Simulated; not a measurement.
System: MgSe (space group F-43m).

Computed with an electronic-structure code: plane-wave DFT, no spin polarisation; energies at scaled volumes of the given cell, shape and fractions fixed, counted from the fit's minimum, third-order Birch-Murnaghan fit. All runs: no spin polarisation.

| setting | value |
| --- | --- |
| k mesh | 8×8×8 |
| occupations | Fermi–Dirac |
| smearing width | 0.05 eV |
| potentials | built-in PAW |

Settings that differ: PBEsol: density cutoff 1680 eV, wave cutoff 420 eV; LDA: density cutoff 1680 eV, wave cutoff 420 eV; r2SCAN: density cutoff 2000 eV, wave cutoff 500 eV.

Describe the result: the pressure against volume, with one curve for each functional. The cases: PBEsol; LDA; r2SCAN.

The fitted equilibrium volumes, smallest first, are LDA 25.304, PBEsol 26.159, r2SCAN 26.291 Å³/atom. The fitted bulk moduli, smallest first, are PBEsol 47.5, r2SCAN 49.6, LDA 50.9 GPa. For PBEsol, the pressure falls from 3.31 GPa at volume 24.60 Å³/atom to −2.47 GPa at 27.74 Å³/atom, and changes sign near 26.16 Å³/atom. For LDA, the pressure falls from 1.52 GPa at volume 24.60 Å³/atom to −3.87 GPa at 27.74 Å³/atom, and changes sign near 25.31 Å³/atom. For r2SCAN, the pressure falls from 3.77 GPa at volume 24.60 Å³/atom to −2.39 GPa at 27.74 Å³/atom, and changes sign near 26.30 Å³/atom.

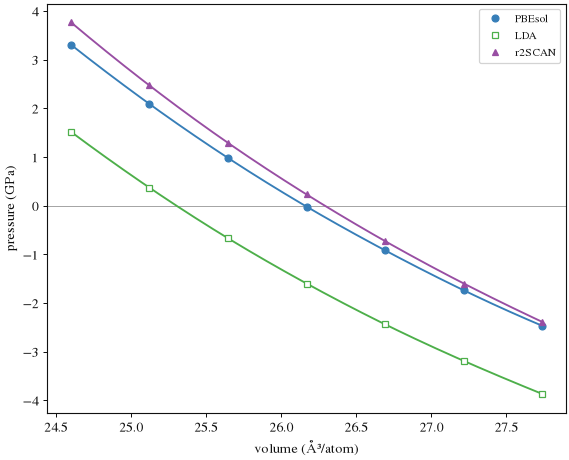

Wall-clock times with 2 atoms in the input: PBEsol single point (7 runs), 1.2 to 1.6 s each; LDA single point (7 runs), 1.2 to 2.2 s each; r2SCAN single point (7 runs), 2.9 to 5.2 s each; PBEsol equation of state, 9.7 s; LDA equation of state, 11 s; r2SCAN equation of state, 28 s. They ran on 2 threads of Intel Xeon at 2.7 GHz. This isn't a like-for-like benchmark. The hosts were shared with other jobs. The program was a development build.
